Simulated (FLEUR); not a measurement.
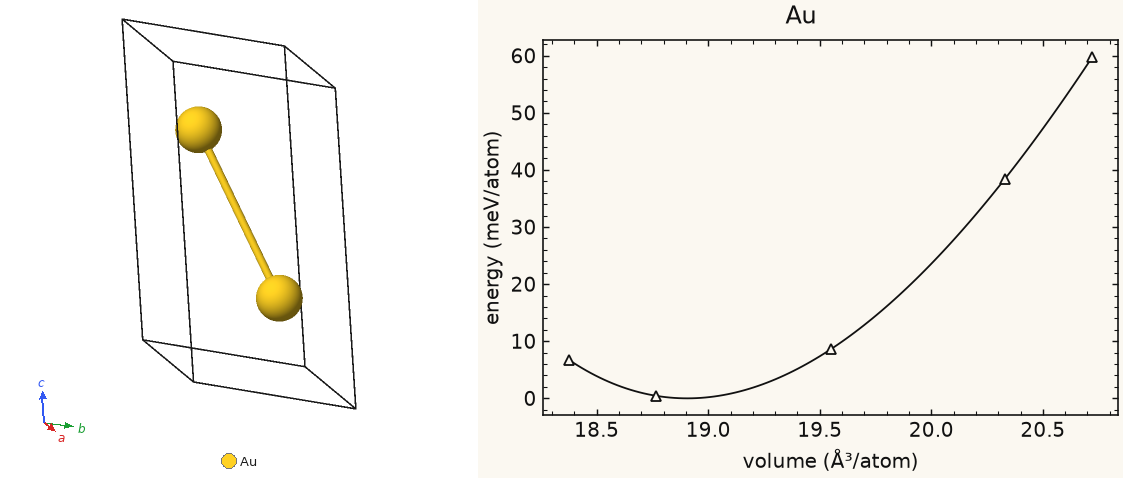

Plotted: energy against volume for Au, space group P-1 (No. 2). The conventional cell is drawn beside the plot.

Cell as given: a = 2.815 Å, b = 2.820 Å, c = 5.191 Å, α = 103.14°, β = 102.66°, γ = 90.26°; 2 atoms.

Computed with FLEUR MaX-R8.1 (later development tree): all-electron LAPW DFT, no spin polarisation; energies at scaled volumes of the given cell, shape and fractions fixed, counted from the fit's minimum, third-order Birch-Murnaghan fit. Level: r2SCAN.

```
         setting                          value
          k mesh                        10×10×6
     occupations                    Fermi–Dirac
  smearing width                        0.05 eV
      potentials                   all electron
program settings  basis FLAPW, kmax 4.22 1/bohr
```

### Give the fitted equation-of-state parameters.

A third-order Birch–Murnaghan fit gives V0 = 18.91 Å³/atom, B0 = 136 GPa and B′ = 6.0.

Keep in mind: spin-orbit coupling left out, heavy elements; the atomic fractions, and in a volume scan the shape, are frozen while scaling, which makes layered, chain and framework solids too stiff.
